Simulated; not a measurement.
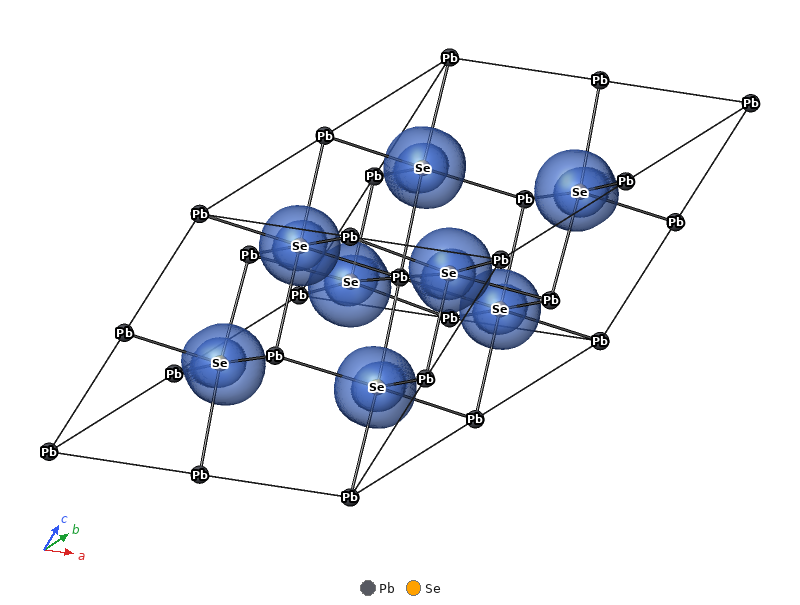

The picture shows: Pb$_{7}$Se$_{8}$ (cell with a defect). Isosurface of the electron localisation function at 0.75 (blue), seen at an oblique angle. Only the valence region is drawn (cores and ρ < 0.01 e/Å³ removed). Sticks mark near contacts.

Level of theory: DFT PBEsol, scalar-relativistic, plane waves, PAW.

Core electrons are frozen (PAW), and the valence fields are smoothed inside the atomic spheres.

Input

```
crystal:
  lattice:
    - [-6.1031549502, 0.0, 6.1031549502]
    - [-6.1031549502, -6.1031549502, 0.0]
    - [0.0, -6.1031549502, 6.1031549502]
  atoms:
    - { symbol: Pb, position: [0.5, 0.0, 0.0] }
    - { symbol: Pb, position: [0.5, 0.0, 0.5] }
    - { symbol: Pb, position: [0.5, 0.5, 0.5] }
    - { symbol: Pb, position: [0.0, 0.0, 0.0] }
    - { symbol: Pb, position: [0.0, 0.5, 0.0] }
    - { symbol: Pb, position: [0.0, 0.0, 0.5] }
    - { symbol: Pb, position: [0.0, 0.5, 0.5] }
    - { symbol: Se, position: [0.25, 0.75, 0.25] }
    - { symbol: Se, position: [0.25, 0.25, 0.25] }
    - { symbol: Se, position: [0.25, 0.75, 0.75] }
    - { symbol: Se, position: [0.25, 0.25, 0.75] }
    - { symbol: Se, position: [0.75, 0.75, 0.25] }
    - { symbol: Se, position: [0.75, 0.25, 0.25] }
    - { symbol: Se, position: [0.75, 0.75, 0.75] }
    - { symbol: Se, position: [0.75, 0.25, 0.75] }
basis:
  ecutwfc: 420
kpoints:
  mp_grid: { grid: [4, 4, 4] }
hamiltonian:
  xc: pbesol
scf:
  occupations: { method: gaussian, width: 0.1 }
output:
  forces: true
  stress: true
  eigenvalues: true
  write_density: true
  write_potential: true
  elf: true
  volumetric_format: npy
relax:
  adjacent_minimum: "off"
  f_tol: 0.02
  max_steps: 50
```

Run with:

```sh
dft run input.yaml --threads 4 --pin off --max-ram 9216MiB --backend cpu --events-out ev --progress --plain --runs-dir out
```

The fields are those of the relaxed geometry.

> Where are the electrons localised?

At this value the surface marks out eight regions wrapped around Se (the valence shell of each), counted in one cell of 15 atoms. Regions shared between cells count once.

Values along some short contacts:
Pb–Se (2.92 Å): the ELF is about 0.40 at the midpoint and 0.30 at its lowest between the atoms. Pb–Se (3.05 Å): the ELF is about 0.30 at the midpoint.

Run time: the PBEsol relaxation behind this (15 atoms in its input) took 22 s of wall time on 4 threads of Intel Xeon 6975P-C (Granite Rapids), with a peak memory of 1.7 GiB. The host was shared with other jobs. The program was a development build.
